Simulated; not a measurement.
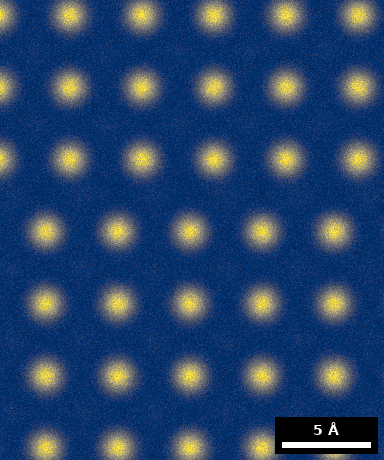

Dark-field STEM-like image of SmB6 (Pm-3m, No. 221) along [001]. Simulated incoherent Z contrast: every atom adds Z^1.6 spread by a probe of 1.30 Å full width; channelling and multiple scattering are left out. The probe carries 15 % of its weight in a tail 2.5 times as wide. The display is stretched by a gamma of 0.8; percentages refer to the linear signal. Shot noise was added.

One planar defect was built into the perfect crystal by geometry alone, without relaxation. Host structure: a calculation's starting geometry.

Q: Where does the periodic pattern break, and how?

A planar fault (a stacking fault or antiphase boundary) runs horizontally about 11 Å below the top edge. The part above it is shifted along the boundary by 1/3 of the 4.13 Å repeat of the rows (1.4 Å to the right, the same as 2.8 Å to the left); both parts keep the same orientation.

The calculation behind this (7 atoms in its input) took 1.9 s (wall time) on 2 threads (processor not recorded). The program was a development build.
